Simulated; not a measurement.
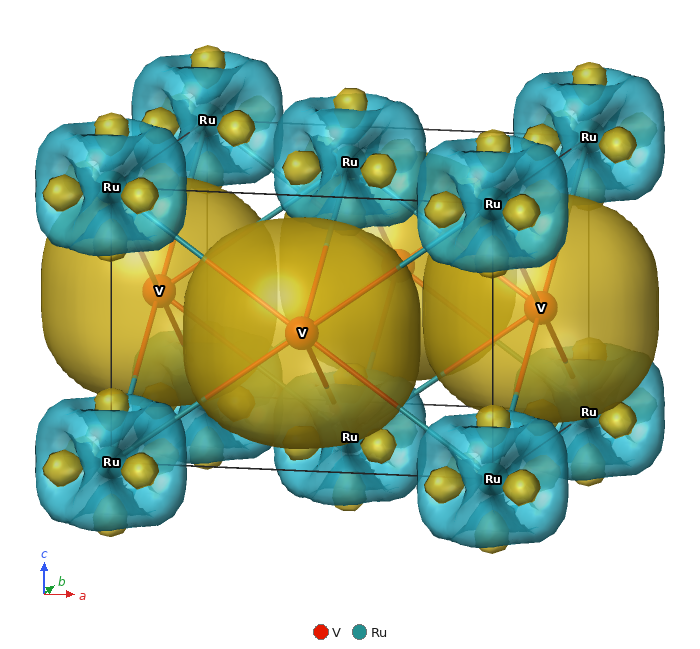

Figure 1: VRu. Isosurfaces of the magnetisation density (up minus down) at +0.006 (yellow) and −0.006 e/Å³ (cyan), seen slightly off an axis. Sticks mark near contacts.

Space group Cmmm; changed on purpose from its base cell (strain -0.0100 x Voigt [0, 0, 0, 0, 0, 1], atoms carried along); computed pressure about −7 GPa in this cell; spin-polarised.

These are results of DFT PBEsol, scalar-relativistic, plane waves, PAW, not measurements.

The density is the valence pseudo-density of a PAW calculation; it isn't the true density close to the nuclei.

Question: Which atoms carry the moments, and with what signs?

Answer: The spin density sits on V: +0.3 μB (×2) in one cell of 4 atoms: parallel moments, as they must be, since the calculation's own cell holds one magnetic site. The cell of the calculation (2 atoms) carries 0.4 μB of net spin moment.

Timing: the PBEsol single point behind this (2 atoms in its input) took 1.9 min of wall time on one thread of Arm Neoverse V1, with a peak memory of 0.76 GiB. The host was shared with other jobs. The program was a development build.
